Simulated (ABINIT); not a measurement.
Single-point calculation of MgO

- system: MgO (P-6m2, 2 atoms in the cell)
- method: Kohn-Sham DFT of a periodic cell, PBE, JTH PAW PBE v2.0, no spin polarisation (ABINIT 10.8.3)

The structure derives from a Materials Project entry. The geometry was changed: uniaxial strain of 1 %.

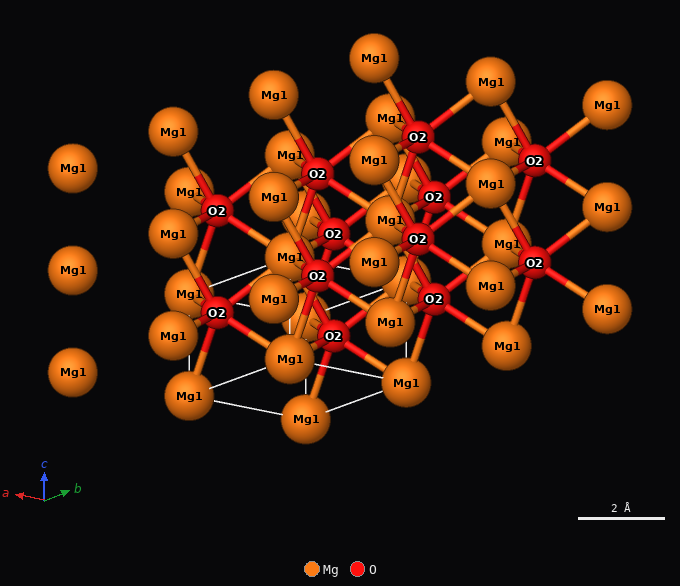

Fig. 1: The structure as given in the input (ball-and-stick view of the cell of the calculation, repeated 2 × 3 × 2, seen at an oblique angle; atoms are numbered from 1 in the order of the input). Near neighbours in the crystal (not all of them lie inside the picture): Mg has 6 O at 2.17 Å; O has 6 Mg at 2.17 Å.

### The input
```
# Pseudopotentials
pp_dirpath "./"
pseudos "Mg.GGA_PBE-JTH.xml, O.GGA_PBE-JTH.xml"

# Structure
acell 3*1.0 Angstrom
rprim
     2.9380209034     0.0000000000     0.0000000000
    -1.4690104517     2.5444007392     0.0000000000
     0.0000000000     0.0000000000     2.7064768000
ntypat 2
znucl 12 8
natom 2
typat 1 2
xred
     0.0000000000     0.0000000000     0.0000000000
     0.3333333333     0.6666666667     0.5000000000
chkprim 0
chksymtnons 0
tolsym 1.0e-6

# Plane-wave basis
ecut 23.0
pawecutdg 45.0
pawxcdev 0

# k points
kptopt 1
ngkpt 10 10 10
nshiftk 1
shiftk 0.0 0.0 0.0

# Exchange and correlation
ixc 11

# Bands and occupations
nband 12
occopt 3
tsmear 0.00183747

# SCF cycle
nstep 100
tolvrs 1.0e-9

# Output
iomode 3
prtwf 0
prtden 0
prteig 0
prtebands 0
```

Machine: 1 thread of Arm Neoverse V2, 24 GiB of memory available, shared host.

Launch command:
```bash
abinit run.abi > log 2>&1
```

### What the program printed
```
.Version 10.8.3 of ABINIT
 Symmetries : space group P-6 m 2 (#187); Bravais hP (primitive hexag.)
================================================================================
 Values of the parameters that define the memory need of the present run
     intxc =       0    ionmov =       0      iscf =      17    lmnmax =       8
     lnmax =       4     mgfft =      24  mpssoang =       2    mqgrid =    3001
     natom =       2  nloc_mem =       2    nspden =       1   nspinor =       1
    nsppol =       1      nsym =      12    n1xccc =       1    ntypat =       2
    occopt =       3   xclevel =       2
       mpw =         736          nfft =       13824          nkpt =          84
 PAW method is used; the additional fine FFT grid is defined by:
   mgfftf=        36    nfftf =     41472
================================================================================
================================================================================

--------------------------------------------------------------------------------
------------- Echo of variables that govern the present computation ------------
--------------------------------------------------------------------------------
 -outvars: echo values of preprocessed input variables --------
            acell      1.8897261259E+00  1.8897261259E+00  1.8897261259E+00 Bohr
              amu      2.43050000E+01  1.59994000E+01
          chkprim           0
      chksymtnons           0
             ecut      2.30000000E+01 Hartree
                       outvar_i_n : Printing only first  50 k-points.
              ixc          11
                       outvar_i_n : Printing only first  50 k-points.
         kptrlatt       10    0    0      0   10    0      0    0   10
          kptrlen      5.11449992E+01
            natom           2
            nband          12
            ngfft          24      24      24
          ngfftdg          36      36      32
             nkpt          84
            nstep         100
             nsym          12
           ntypat           2
                       prtocc : prtvol=0, do not print more k-points.
           occopt           3
        pawecutdg      4.50000000E+01 Hartree
         pawxcdev           0
           prtden           0
        prtebands           0
           prteig           0
            prtwf           0
            rprim      2.9380209034E+00  0.0000000000E+00  0.0000000000E+00
                      -1.4690104517E+00  2.5444007392E+00  0.0000000000E+00
                       0.0000000000E+00  0.0000000000E+00  2.7064768000E+00
          spgroup         187
           tolsym      1.00000000E-06
           tolvrs      1.00000000E-09
           tsmear      1.83747000E-03 Hartree
            typat      1  2
           useylm           1
                       outvars : Printing only first  50 k-points.
           xangst      0.0000000000E+00  0.0000000000E+00  0.0000000000E+00
                      -5.4364307563E-17  1.6962671595E+00  1.3532384000E+00
            xcart      0.0000000000E+00  0.0000000000E+00  0.0000000000E+00
                      -1.0273365232E-16  3.2054803678E+00  2.5572499591E+00
             xred      0.0000000000E+00  0.0000000000E+00  0.0000000000E+00
                       3.3333333333E-01  6.6666666667E-01  5.0000000000E-01
            znucl       12.00000    8.00000

================================================================================

 chkinp: Checking input parameters for consistency.

================================================================================
== DATASET  1 ==================================================================

--- !DatasetInfo
iteration_state: {dtset: 1, }
dimensions: {natom: 2, nkpt: 84, mband: 12, nsppol: 1, nspinor: 1, nspden: 1, mpw: 736, }
cutoff_energies: {ecut:  23.0, pawecutdg:  45.0, }
electrons: {nelect:   1.60000000E+01, charge:   0.00000000E+00, occopt:   3.00000000E+00, tsmear:   1.83747000E-03, }
meta: {optdriver: 0, ionmov: 0, optcell: 0, iscf: 17, paral_kgb: 0, }
...

 Exchange-correlation functional for the present dataset will be:
  GGA: Perdew-Burke-Ernzerhof functional - ixc=11
  J.P.Perdew, K.Burke, M.Ernzerhof, PRL 77, 3865 (1996)

 Real(R)+Recip(G) space primitive vectors, cartesian coordinates (Bohr,Bohr^-1):
 R(1)=  5.5520549  0.0000000  0.0000000  G(1)=  0.1801135  0.1039886  0.0000000
 R(2)= -2.7760274  4.8082206  0.0000000  G(2)=  0.0000000  0.2079771  0.0000000
 R(3)=  0.0000000  0.0000000  5.1144999  G(3)=  0.0000000  0.0000000  0.1955225
 Unit cell volume ucvol=  1.3653415E+02 bohr^3
 Angles (23,13,12)=  9.00000000E+01  9.00000000E+01  1.20000000E+02 degrees

 Coarse grid specifications (used for wave-functions):

 getcut: wavevector=  0.0000  0.0000  0.0000  ngfft=  24  24  24
         ecut(hartree)=     23.000   => boxcut(ratio)=   2.00230

 Fine grid specifications (used for densities):

 getcut: wavevector=  0.0000  0.0000  0.0000  ngfft=  36  36  32
         ecut(hartree)=     45.000   => boxcut(ratio)=   2.07193

--- Pseudopotential description ------------------------------------------------
- pspini: atom type   1  psp file is ./Mg.GGA_PBE-JTH.xml
 Pseudopotential format is: paw10
 basis_size (lnmax)=  4 (lmn_size=  8), orbitals=   0   0   1   1
 Spheres core radius: rc_sph= 1.90157919
 Shapefunction is SIN type: shapef(r)=[sin(pi*r/rshp)/(pi*r/rshp)]**2
 Radius for shape functions =  1.70710089
 Compensation charge density is not taken into account in XC energy/potential

- pspini: atom type   2  psp file is ./O.GGA_PBE-JTH.xml
 Pseudopotential format is: paw10
 basis_size (lnmax)=  4 (lmn_size=  8), orbitals=   0   0   1   1
 Spheres core radius: rc_sph= 1.41465230
 Shapefunction is SIN type: shapef(r)=[sin(pi*r/rshp)/(pi*r/rshp)]**2
 Radius for shape functions =  1.20231231
 Compensation charge density is not taken into account in XC energy/potential

   2.59069307E+02                                ecore*ucvol(ha*bohr**3)
--------------------------------------------------------------------------------

================================================================================

--- !BeginCycle
iteration_state: {dtset: 1, }
solver: {iscf: 17, nstep: 100, nline: 4, wfoptalg: 10, }
tolerances: {tolvrs: 1.00E-09, }
...

     iter   Etot(hartree)      deltaE(h)  residm     nres2
 ETOT  1  -77.837824212276    -7.784E+01 1.425E+01 7.904E+00
 ETOT  2  -79.836578091000    -1.999E+00 2.591E-02 3.030E+00
 ETOT  3  -79.819881116309     1.670E-02 1.758E-02 7.923E-01
 ETOT  4  -79.819970073994    -8.896E-05 2.880E-02 2.557E-01
 ETOT  5  -79.819398211975     5.719E-04 1.278E-03 6.043E-03
 ETOT  6  -79.819406577397    -8.365E-06 4.832E-04 2.069E-03
 ETOT  7  -79.819411809300    -5.232E-06 3.457E-04 4.824E-04
 ETOT  8  -79.819410501478     1.308E-06 4.815E-04 1.507E-05
 ETOT  9  -79.819410481065     2.041E-08 1.226E-03 1.095E-06
 ETOT 10  -79.819410482930    -1.865E-09 4.062E-04 7.930E-09
 ETOT 11  -79.819410482931    -1.535E-12 7.159E-04 1.651E-09
 ETOT 12  -79.819410482928     3.212E-12 1.590E-04 1.057E-10

 At SCF step   12       nres2   =  1.06E-10 < tolvrs=  1.00E-09 =>converged.

 Cartesian components of stress tensor (hartree/bohr^3)
  sigma(1 1)= -1.05789479E-05  sigma(3 2)=  0.00000000E+00
  sigma(2 2)= -1.05789480E-05  sigma(3 1)=  0.00000000E+00
  sigma(3 3)=  1.72083873E-04  sigma(2 1)=  0.00000000E+00

--- !ResultsGS
iteration_state: {dtset: 1, }
comment   : Summary of ground state results
lattice_vectors:
- [  5.5520549,   0.0000000,   0.0000000, ]
- [ -2.7760274,   4.8082206,   0.0000000, ]
- [  0.0000000,   0.0000000,   5.1144999, ]
lattice_lengths: [   5.55205,    5.55205,    5.11450, ]
lattice_angles: [ 90.000,  90.000, 120.000, ] # degrees, (23, 13, 12)
lattice_volume:   1.3653415E+02
convergence: {deltae:  3.212E-12, res2:  1.057E-10, residm:  1.590E-04, diffor: null, }
etotal    :  -7.98194105E+01
entropy   :   0.00000000E+00
fermie    :   2.55020201E-01
cartesian_stress_tensor: # hartree/bohr^3
- [ -1.05789479E-05,   0.00000000E+00,   0.00000000E+00, ]
- [  0.00000000E+00,  -1.05789480E-05,   0.00000000E+00, ]
- [  0.00000000E+00,   0.00000000E+00,   1.72083873E-04, ]
pressure_GPa:  -1.4801E+00
xred      :
- [  0.0000E+00,   0.0000E+00,   0.0000E+00, Mg]
- [  3.3333E-01,   6.6667E-01,   5.0000E-01,  O]
cartesian_forces: # hartree/bohr
- [ -1.21245435E-29,   7.00010845E-30,  -0.00000000E+00, ]
- [  1.21245435E-29,  -7.00010845E-30,  -0.00000000E+00, ]
force_length_stats: {min:   1.40002169E-29, max:   1.40002169E-29, mean:   1.40002169E-29, }
...

 Integrated electronic density in atomic spheres:
 ------------------------------------------------
 Atom  Sphere_radius  Integrated_density
    1        1.90158          8.25725510
    2        1.41465          4.57924562

================================================================================

 ----iterations are completed or convergence reached----

 Mean square residual over all n,k,spin=   26.479E-08; max=  15.902E-05
 reduced coordinates (array xred) for    2 atoms
       0.000000000000      0.000000000000      0.000000000000
       0.333333333333      0.666666666667      0.500000000000
 rms dE/dt=  7.7730E-29; max dE/dt=  1.3463E-28; dE/dt below (all hartree)
    1       0.000000000000      0.000000000000      0.000000000000
    2      -0.000000000000      0.000000000000      0.000000000000

 cartesian coordinates (angstrom) at end:
    1      0.00000000000000     0.00000000000000     0.00000000000000
    2     -0.00000000000000     1.69626715946667     1.35323840000000

 cartesian forces (hartree/bohr) at end:
    1     -0.00000000000000     0.00000000000000    -0.00000000000000
    2      0.00000000000000    -0.00000000000000    -0.00000000000000
 frms,max,avg= 8.0830290E-30 1.2124543E-29   0.000E+00  0.000E+00  0.000E+00 h/b

 cartesian forces (eV/Angstrom) at end:
    1     -0.00000000000000     0.00000000000000    -0.00000000000000
    2      0.00000000000000    -0.00000000000000    -0.00000000000000
 frms,max,avg= 4.1564606E-28 6.2346909E-28   0.000E+00  0.000E+00  0.000E+00 e/A
 length scales=  1.889726125908  1.889726125908  1.889726125908 bohr
              =  1.000000000000  1.000000000000  1.000000000000 angstroms
 Fermi (or HOMO) energy (hartree) =   0.25502   Average Vxc (hartree)=  -0.38314
 Eigenvalues (hartree) for nkpt=  84  k points:
 kpt#   1, nband= 12, wtk=  0.00100, kpt=  0.0000  0.0000  0.0000 (reduced coord)
  -2.49844   -1.27616   -1.27616   -1.27380   -0.44130    0.17708    0.17708    0.17920
   0.30390    0.63025    0.77195    0.77195
      occupation numbers for kpt#   1
   2.00000    2.00000    2.00000    2.00000    2.00000    2.00000    2.00000    2.00000
   0.00000    0.00000    0.00000    0.00000
 prteigrs : prtvol=0 or 1, do not print more k-points.

--- !EnergyTerms
iteration_state     : {dtset: 1, }
comment             : Components of total free energy in Hartree
kinetic             :  1.12204713301814E+01
hartree             :  1.54069321716406E+01
xc                  : -4.24637407241551E+00
Ewald energy        : -4.59087633654545E+01
psp_core            :  1.89746886803166E+00
local_psp           : -5.01285503657964E+01
PAW spherical_terms : -8.06059470502320E+00
internal            : -7.98194101388359E+01
'-kT*entropy'       :  9.79649612437056E-16
total_energy        : -7.98194101388359E+01
total_energy_eV     : -2.17199679921424E+03
...

--- !EnergyTermsDC
iteration_state     : {dtset: 1, }
comment             : '"Double-counting" decomposition of free energy'
band_energy         : -1.27527881362719E+01
Ewald energy        : -4.59087633654545E+01
psp_core            :  1.89746886803166E+00
xc_dc               : -1.41398551201291E+01
PAW spherical_terms : -8.91547272910445E+00
internal            : -7.98194104829283E+01
'-kT*entropy'       :  9.79649612437056E-16
total_energy_dc     : -7.98194104829283E+01
total_energy_dc_eV  : -2.17199680857747E+03
...

--- !EnergyTermsWithPAWCore
iteration_state     : {dtset: 1, }
comment             : 'Components of total free energy, including PAW core contributions'
Total energy        : -2.75691012297606E+02
Total energy DC     : -2.75691012641699E+02
Total energy (eV)   : -7.50193462017567E+03
Total energy DC (eV): -7.50193462953890E+03
...

 Cartesian components of stress tensor (hartree/bohr^3)
  sigma(1 1)= -1.05789479E-05  sigma(3 2)=  0.00000000E+00
  sigma(2 2)= -1.05789480E-05  sigma(3 1)=  0.00000000E+00
  sigma(3 3)=  1.72083873E-04  sigma(2 1)=  0.00000000E+00

-Cartesian components of stress tensor (GPa)         [Pressure= -1.4801E+00 GPa]
- sigma(1 1)= -3.11243393E-01  sigma(3 2)=  0.00000000E+00
- sigma(2 2)= -3.11243395E-01  sigma(3 1)=  0.00000000E+00
- sigma(3 3)=  5.06288235E+00  sigma(2 1)=  0.00000000E+00

== END DATASET(S) ==============================================================
================================================================================

 -outvars: echo values of variables after computation  --------
            acell      1.8897261259E+00  1.8897261259E+00  1.8897261259E+00 Bohr
           etotal     -7.9819410483E+01
            fcart     -1.2124543485E-29  7.0001084451E-30 -0.0000000000E+00
                       1.2124543485E-29 -7.0001084451E-30 -0.0000000000E+00
            rprim      2.9380209034E+00  0.0000000000E+00  0.0000000000E+00
                      -1.4690104517E+00  2.5444007392E+00  0.0000000000E+00
                       0.0000000000E+00  0.0000000000E+00  2.7064768000E+00
           strten     -1.0578947896E-05 -1.0578947960E-05  1.7208387335E-04
                       0.0000000000E+00  0.0000000000E+00  0.0000000000E+00
           xangst      0.0000000000E+00  0.0000000000E+00  0.0000000000E+00
                      -5.4364307563E-17  1.6962671595E+00  1.3532384000E+00
             xred      0.0000000000E+00  0.0000000000E+00  0.0000000000E+00
                       3.3333333333E-01  6.6666666667E-01  5.0000000000E-01
 Calculation completed.
```

### Results in brief

- outcome: converged
- space group (tolerance 0.01 Å): P-6m2 (187)
- electrons treated: 16
- free energy: −2171.9968 eV
- Fermi energy: 6.939 eV
- gap on the k-point mesh: 2.97 eV
- pressure: −1.48 GPa
- largest force (length of the vector): under 0.001 eV/Å
- wall time: 16 s
- peak memory: 0.1 GiB
